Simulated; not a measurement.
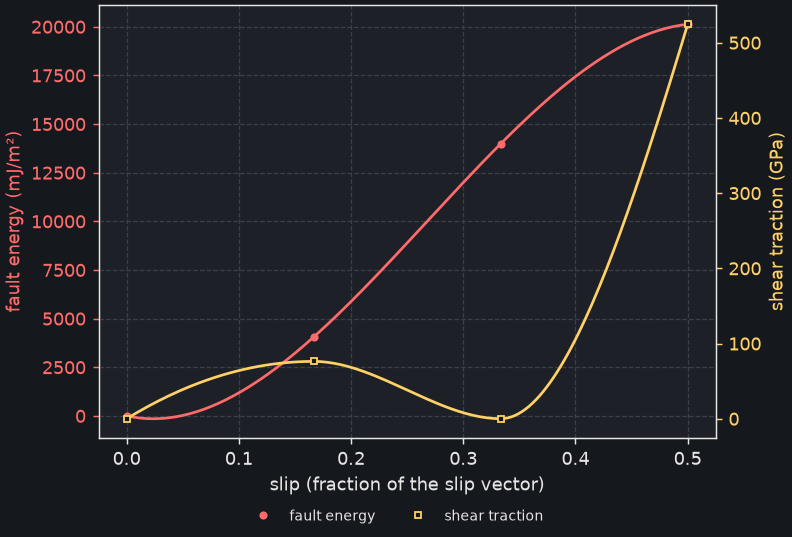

Figure. Fault energy and shear traction against slip for TaRu, space group Pm-3m (No. 221).

The highest fault energy among the points, a lower bound to the barrier to rigid slip along this vector, is 20100 mJ/m² at slip 0.5, half-way along the vector; no local minimum, hence no metastable fault, shows among the points. The shear traction goes from 0 GPa at slip 0.0000 to 525 GPa at 0.5000, not monotonically.

Method: rigid slide of a crystal across a plane by tilting cell vector c, one fault a cell, unrelaxed, by plane-wave density functional theory with PAW datasets, free energies less that of the undisturbed cell; scalar-relativistic. Level: PBEsol, no spin polarisation.

wave cutoff 420 eV; k mesh 15×15×6; occupations Gaussian; smearing width 0.15 eV; k shift (0, 0, 0) (mesh steps); start relaxed; height of the cut 0 (fraction of cell vector c); slip vector (1, 1) (multiples of cell vectors a and b).

Starting cell:
```xyz
12
Lattice="-3.1398 3.1398 0.0000 -3.1398 0.0000 3.1398 6.2796 6.2796 6.2796" Properties=species:S:1:pos:R:3 pbc="T T T"
Ta   -1.8314    4.4482    4.4482
Ta    1.3084    1.3084    1.3084
Ta    1.3084    4.4482    4.4482
Ta    1.3084    7.5880    7.5880
Ta   -1.8314    7.5880    7.5880
Ta   -1.8314    1.3084    1.3084
Ru   -0.2615    2.8783    2.8783
Ru   -3.4014    2.8783    2.8783
Ru    2.8783    2.8783    2.8783
Ru    2.8783    6.0181    6.0181
Ru   -0.2615    6.0181    6.0181
Ru    6.0181    6.0181    6.0181
```

Keep in mind: atoms far too close at some points of the scan.

Timing: 4 of the runs behind this (PBEsol single point; inputs of 12 atoms) needed 52 s to 4 min of wall time each, on 2 threads of Intel Xeon 6975P-C (Granite Rapids). Launch command: `dft run input.yaml --threads 2 --pin off --max-ram 5120MiB --backend cpu --events-out ev --progress --plain --runs-dir out`. The hosts were shared with other jobs. The program was a development build.
